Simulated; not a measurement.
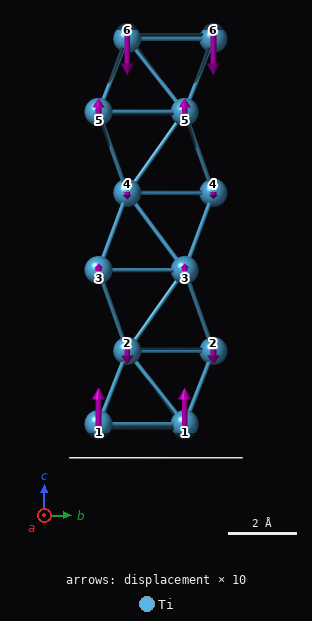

A (0 0 1) slab of Ti as cut from the relaxed bulk, drawn pale, and a changed version of it, drawn solid. The purple arrows show how the atoms are displaced, magnified 10 times. A ball-and-stick model of the 2 × 2 repeat of the cell, outlined in the plane, without the vacuum, seen along the a axis.

Theory: DFT PBE, scalar-relativistic, plane waves, PAW. Set-up: plane-wave cutoff 420 eV; occupations gaussian; smearing width 0.1 eV; no spin polarisation. The k-mesh is chosen for each cell (12×12×8, 12×12×1).

What was done to the structure, and with what result?

The atoms of the slab are relaxed at the bulk's in-plane cell. The surface energy (mean of the two faces) falls from 2.10 to 1.98 J/m². The top spacing, between the Ti and Ti planes, goes from 2.32 to 2.16 Å (−7.1 %), the bottom one (Ti to Ti) from 2.32 to 2.16 Å (−7.1 %). The work function of the top face goes from 4.46 to 4.40 eV. The cell doesn't change. The largest moves relative to the structure's centre, 0.12 Å, are those of Ti1 and Ti6. Ti1 goes along the normal (+c). Near-neighbour distances before and after: Ti–Ti 2.878 → 2.747 to 2.932 Å.

Wall times, where recorded: PBE single point (2 runs, 2 to 6 atoms), 0.49 to 2.9 s each; PBE relaxation (6 atoms), 8.4 s. They ran on 4 threads of Intel Xeon 6975P-C (Granite Rapids). Each time covers all that its run computed. The hosts were shared, so the times are rough. The program was a development build.
